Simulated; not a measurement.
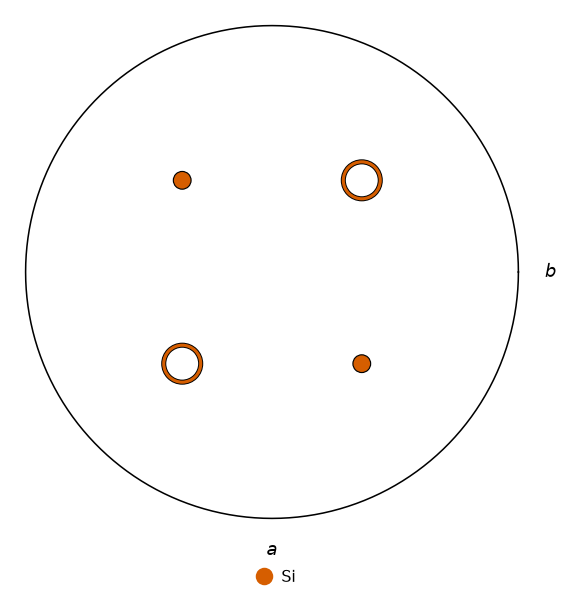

Crystal: Si7Ge, the input geometry of an electronic-structure calculation (not necessarily at equilibrium). Directions from one silicon atom at (0, 1/2, 1/2) to its bonded neighbours, in stereographic projection down c (filled: above the plane of the page or in it, open: below). All values are computed from the atomic coordinates in the standard setting (tolerance 0.002 Å).

Neighbours are counted up to 2.58 Å for Si; other elements are left out.

```cif
data_structure
_symmetry_space_group_name_H-M 'P 1'
_symmetry_Int_Tables_number 1
_cell_length_a 5.4654
_cell_length_b 5.4654
_cell_length_c 5.4654
_cell_angle_alpha 90.000
_cell_angle_beta 90.000
_cell_angle_gamma 90.000
_cell_volume 163.25
loop_
_atom_site_label
_atom_site_type_symbol
_atom_site_fract_x
_atom_site_fract_y
_atom_site_fract_z
_atom_site_occupancy
Si1 Si 0.25262 0.25262 0.25262 1
Si2 Si 0.00000 0.50000 0.50000 1
Si3 Si 0.50000 0.50000 0.00000 1
Si4 Si 0.50000 0.00000 0.50000 1
Si5 Si 0.74738 0.25262 0.74738 1
Si6 Si 0.74738 0.74738 0.25262 1
Si7 Si 0.25262 0.74738 0.74738 1
Ge1 Ge 0.00000 0.00000 0.00000 1
```

> How many neighbours are there, and at what angles?

4: 4 Si at 2.36 Å. Angles between bonds: 108° (2×), 110° (4×).

> What is the site's symmetry in the crystal?

Point group -42m (D2d), order 8: one −4 axis, two twofold axes, two mirror planes. In No. 215, P-43m this is Wyckoff position 3c.

Time and hardware: the PBE single point behind this (16 atoms in its input) needed 2.4 s of wall time on 4 threads (processor not recorded). The command was `dft run input.yaml --threads 4 --pin off --max-ram 5120MiB --backend cpu --events-out ev --progress --plain --runs-dir out`. The program was a development build.
